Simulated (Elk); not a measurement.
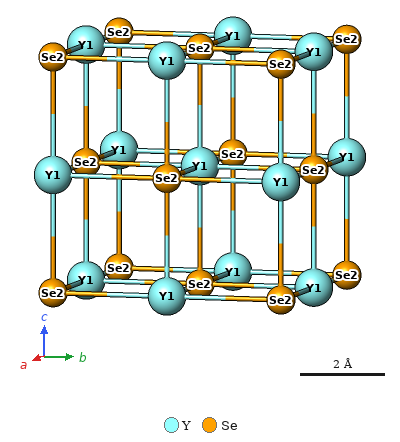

The structure (ball-and-stick view of the cell 4 times as large as that of the calculation, set on its symmetry axes, seen slightly off an axis; atoms are numbered from 1 in the order of the input). Near neighbours in the crystal (not all of them lie inside the picture): Y has 6 Se at 2.85 Å; Se has 6 Y at 2.85 Å.

Run report: YSe, single-point calculation

System: YSe (2 atoms in the cell).
Method: DFT, PBEsol, all-electron APW+lo, Dirac cores, scalar-relativistic bands; ground state, no spin polarisation (Elk 11.2.3 (patched build)).

The structure derives from an entry of the Crystallography Open Database.

**Input (elk.in)**
```
tasks
  0

xctype
  22

rgkmax
  7.5

gmaxvr
  14.0

lmaxapw
  9

lmaxo
  7

lmaxi
  2

nrmtscf
  1.5

lradstp
  4

nempty
  5

epspot
  1e-06

epsengy
  0.0001

maxscl
  150

swidth
  0.001

sppath
  './'

avec
  0.00000000000 5.38855404437 5.38855404437
  5.38855404437 0.00000000000 5.38855404437
  5.38855404437 5.38855404437 0.00000000000

atoms
  2
  'Y.in'
  1
  0.500000000000 0.500000000000 0.500000000000   0.000 0.000 0.000
  'Se.in'
  1
  0.000000000000 0.000000000000 0.000000000000   0.000 0.000 0.000

ngridk
  8 8 8
```

Hardware: 1 thread of Arm Neoverse V1, 24 GiB of memory available, shared host.

Run as:
```bash
OMP_NUM_THREADS=1 elk
```

**Standard output**
```
┌─────────────────────────────────┐
│ Elk code version 11.2.3 started │
└─────────────────────────────────┘

Info(readinput): the functional depends on the density's gradient
 twice the muffin-tin radial points are taken where nrmtscf is not given

┌──────────────────┐
│ Current task : 0 │
└──────────────────┘

Info(findsymcrys): atomic basis shift (lattice) :
  0.5000000000      0.5000000000      0.5000000000
See GEOMETRY.OUT for new atomic positions

┌──────────────────┐
│ Elk code stopped │
└──────────────────┘
```

**INFO.OUT (set-up, first and last loops)**
```
┌─────────────────────────┐
│ Elk code version 11.2.3 │
└─────────────────────────┘

All units are atomic (Hartree, Bohr, etc.)

┌─────────────────────────────────────────────────┐
│ Ground-state run starting from atomic densities │
└─────────────────────────────────────────────────┘

Lattice vectors :
   0.000000000       5.388554044       5.388554044
   5.388554044       0.000000000       5.388554044
   5.388554044       5.388554044       0.000000000

Reciprocal lattice vectors :
 -0.5830121824      0.5830121824      0.5830121824
  0.5830121824     -0.5830121824      0.5830121824
  0.5830121824      0.5830121824     -0.5830121824

Unit cell volume      :    312.9296573
Brillouin zone volume :   0.7926708372

Muffin-tin inner radius fraction :   0.1000000000E-01

Nuclei treated as point charges

Species : 1 (Y)
 parameters loaded from : Y.in
 name : yttrium
 nuclear charge    :   -39.00000000
 electronic charge :    39.00000000
 atomic mass :    162065.4503
 muffin-tin radius :    2.580000000
 number of radial points in muffin-tin :    897
 inner part over the whole radius :   0.9473498142E-02
 number on inner part of muffin-tin    :    641
 approximate nuclear radius :   0.8135895711E-04
 number of mesh points to nuclear radius :    328
 atomic positions (lattice), magnetic fields (Cartesian) :
  1 :   0.00000000  0.00000000  0.00000000    0.00000000  0.00000000  0.00000000

Species : 2 (Se)
 parameters loaded from : Se.in
 name : selenium
 nuclear charge    :   -34.00000000
 electronic charge :    34.00000000
 atomic mass :    143935.2749
 muffin-tin radius :    2.380000000
 number of radial points in muffin-tin :    749
 inner part over the whole radius :   0.9410038713E-02
 number on inner part of muffin-tin    :    533
 approximate nuclear radius :   0.7785908700E-04
 number of mesh points to nuclear radius :    271
 atomic positions (lattice), magnetic fields (Cartesian) :
  1 :   0.50000000  0.50000000  0.50000000    0.00000000  0.00000000  0.00000000

Total number of atoms per unit cell :    2
Total muffin-tin volume :    128.4064589
 ratio of muffin-tin to unit cell volume :   0.4103364956

Spin treatment :
 spin-unpolarised

Number of Bravais lattice symmetries :   48
Number of crystal symmetries         :   48
Crystal has inversion symmetry
Real symmetric eigensolver will be used

k-point grid :      8     8     8
k-point offset :    0.000000000       0.000000000       0.000000000
k-point set is reduced with full crystal symmetry group
Total number of k-points :       29

Muffin-tin radius times maximum |G+k| :    7.500000000
 using average radius
Maximum |G+k| for APW functions       :    3.024193548
Maximum (1/2)|G+k|²                   :    4.572873309
Maximum |G| for potential and density :    14.00000000
Constant for pseudocharge density :    9
 order of it for each species :   16  16
 order of it for pair densities of each species (exact exchange by exxq0 0: 17) :   12  10
Radial integration step length :    4

G-vector grid sizes :     35    35    35
Number of G-vectors :    14361

Maximum angular momentum used for
 APW functions            :    9
 outer part of muffin-tin :    7
 inner part of muffin-tin :    2

Total nuclear charge    :   -73.00000000
Total core charge       :    46.00000000
Total valence charge    :    27.00000000
Total excess charge     :    0.000000000
Total electronic charge :    73.00000000

Effective Wigner radius, rₛ :    1.007732082

Number of empty states         :     10
Total number of valence states :     24
Total number of core states    :     46

Third-order local-orbitals added for an l without core states : T
Total number of local-orbitals :     33

Exchange-correlation functional :     22     0     0
 PBEsol, Phys. Rev. Lett. 100, 136406 (2008)
 gradient requirement :    1
 generalised gradient approximation (GGA)

Smearing type :    3
 Fermi-Dirac
Smearing width :   0.1000000000E-02
Effective electronic temperature (K) :    315.7750248

Mixing type :    3
 Broyden mixing, J. Phys. A: Math. Gen. 17, L317 (1984)

Kohn-Sham potential initialised from atomic data

┌──────────────────────────────┐
│ Self-consistent loop started │
└──────────────────────────────┘

┌─────────────────┐
│ Loop number : 1 │
└─────────────────┘

Energies :
 Fermi                       :     0.20833993174019
 sum of occupied eigenvalues :     -3409.4368793076
 electron kinetic            :      5975.7036258737
 core electron kinetic       :      5710.9937906402
 Coulomb                     :     -11594.526343363
 Coulomb potential           :     -9123.5216008237
 nuclear-nuclear             :     -703.51189101915
 electron-nuclear            :     -12672.589648278
 Hartree                     :      1781.5751959347
 Madelung                    :     -7032.7655429507
 xc potential                :     -261.61890435759
 exchange                    :     -189.99598201734
 correlation                 :     -4.1609383284309
 electron entropic           :    -0.13319405676436E-03
 total energy                :     -5812.9797710287

Charges :
 core                        :    46.00000000
 valence                     :    27.00000000
 interstitial                :    3.554368188
 muffin-tins (core leakage)
  species : 1 (Y)
   atom 1                    :    36.75493726     (  0.9548930276E-05)
  species : 2 (Se)
   atom 1                    :    32.69069455     (  0.6835432729E-04)
 total in muffin-tins        :    69.44563181
 total calculated charge     :    72.99940927
 total charge                :    73.00000000
 error                       :   0.5907269569E-03

[... loops left out ...]

┌──────────────────┐
│ Loop number : 14 │
└──────────────────┘

Energies :
 Fermi                       :     0.32941909617503
 sum of occupied eigenvalues :     -3401.3138839335
 electron kinetic            :      5976.8493263744
 core electron kinetic       :      5711.0538409974
 Coulomb                     :     -11595.120581236
 Coulomb potential           :     -9123.2302590787
 nuclear-nuclear             :     -703.51189101915
 electron-nuclear            :     -12674.105954061
 Hartree                     :      1782.4972638437
 Madelung                    :     -7033.5054516968
 xc potential                :     -254.93295122913
 exchange                    :     -190.03491199385
 correlation                 :     -4.1620508955038
 electron entropic           :    -0.15751843263782E-03
 total energy                :     -5812.4683752696

Charges :
 core                        :    46.00000000
 valence                     :    27.00000000
 interstitial                :    3.561615307
 muffin-tins (core leakage)
  species : 1 (Y)
   atom 1                    :    36.83618474     (  0.9217645061E-05)
  species : 2 (Se)
   atom 1                    :    32.60219995     (  0.6702114049E-04)
 total in muffin-tins        :    69.43838469
 total calculated charge     :    72.99942490
 total charge                :    73.00000000
 error                       :   0.5750961979E-03

┌──────────────────────────────┐
│ Self-consistent loop stopped │
└──────────────────────────────┘

Wrote STATE.OUT
```

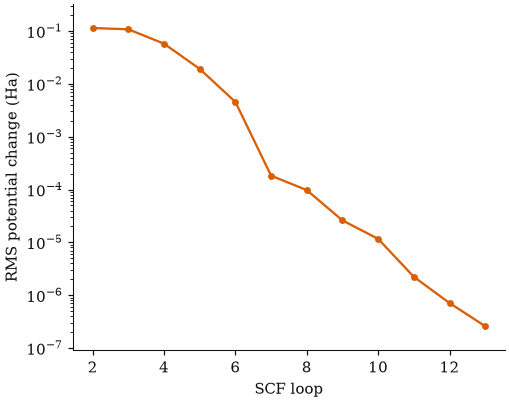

Convergence of the self-consistent field: RMS potential change against the SCF loop. The residual falls at every step.

**Key numbers**

```tsv
quantity	value
outcome	converged
space group (tolerance 0.01 Å)	Fm-3m (225)
total energy	−5812.468375 hartree
Fermi energy	0.329419 hartree
wall time	10 s
peak memory	0.07 GiB
```
